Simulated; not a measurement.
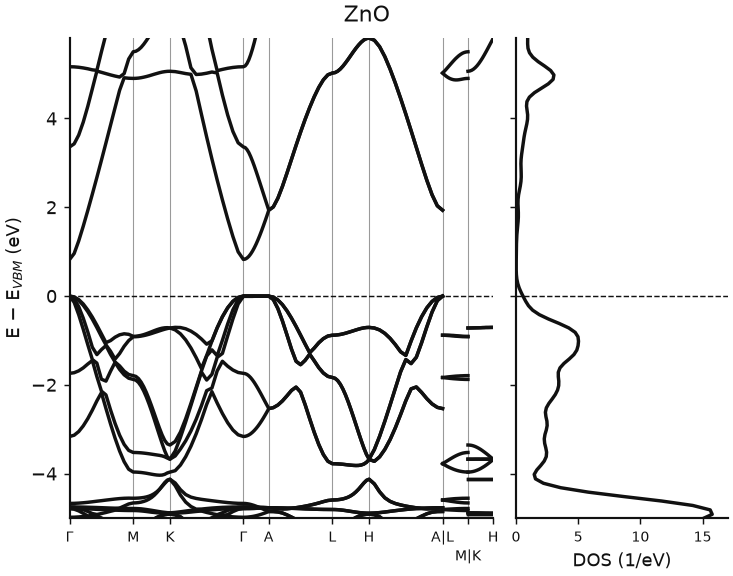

Band structure and density of states. Energies are counted from the top of the valence band. The DOS curve is built from the levels of the k mesh with Gaussians 0.55 eV wide, which also blur the band edges; ripples of that width can come from the mesh.

System: ZnO, space group P6_3/mmc (No. 194), 4 atoms in the cell; a = 3.288 Å, c = 7.130 Å (hexagonal axes).

Level of theory: PBE, built-in PAW, no spin polarisation, no spin-orbit coupling, 9×9×4 k mesh, 420 eV cutoff, Fermi-Dirac smearing of 0.05 eV.

Q: Is there a gap? Give its size, its kind and where the band edges lie.

A: The bands leave a gap. The gap along this path is 0.82 eV and direct: both edges lie at Γ.

Q: What are the direct gaps at M, Γ and A?

A: The direct gaps are 5.81 eV at M, 0.82 eV at Γ and 1.94 eV at A.

LDA, GGA and most meta-GGA functionals understate gaps. The usual form of ZnO is wurtzite.

A run of the PBE band structure behind this (4 atoms in its input) took 7.3 s of wall time on one thread of Intel Xeon at 2.3 GHz, with a peak memory of 0.42 GiB. The host was shared, so the time is rough. The program was a development build.
